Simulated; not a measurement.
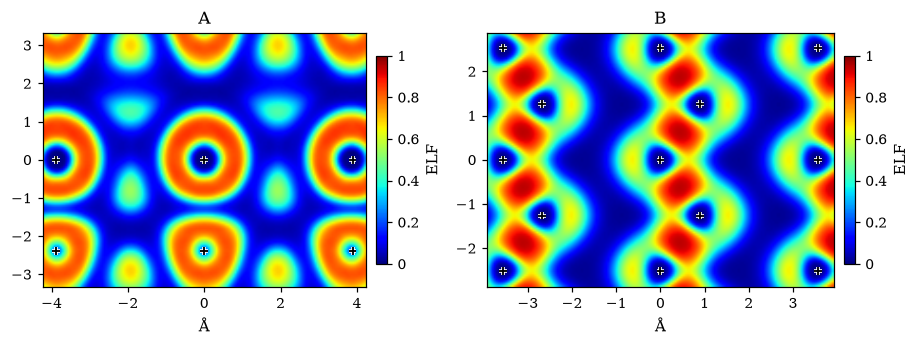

The ELF of 2 systems, each on a plane through atoms (crosses mark nuclei in the plane).

All numbers below come from an electronic-structure code, Kohn-Sham DFT of a periodic cell, LDA, built-in PAW.

System 1: C, the (011) plane of the conventional cell. Space group Fd-3m; computed pressure about −13 GPa in this cell.

```
CELL_PARAMETERS angstrom
3.56674 0.00000 0.00000
0.00000 3.56674 0.00000
0.00000 0.00000 3.56674
ATOMIC_POSITIONS crystal
C 0.25000 0.25000 0.25000
C 0.75000 0.75000 0.25000
C 0.75000 0.25000 0.75000
C 0.25000 0.75000 0.75000
C 0.00000 0.00000 0.00000
C 0.50000 0.50000 0.00000
C 0.50000 0.00000 0.50000
C 0.00000 0.50000 0.50000
```

System 2: La2O3, the (010) plane of the conventional cell. Space group P-3m1; a cell that goes back to a database of computed crystals (as listed there, or changed since), not necessarily the ambient phase.

Which map belongs to which system?

Answer. Panel A is system 2, La2O3: the plane holds La and O. La–O (2.40 Å): the ELF is about 0.25 at the midpoint (an ionic contact with no shared pair). Panel B is system 1, C: the plane holds C. C–C (1.54 Å): the ELF peaks at about 0.95 between the atoms (a covalent bond).

Wall times: LDA single point (2 atoms), 0.85 s; LDA cell relaxation (5 atoms), 49 s. They ran on 2 threads of Arm Neoverse N1. The times give a sense of scale, and aren't a controlled comparison. The hosts were shared, so the times are rough. The program was a development build.
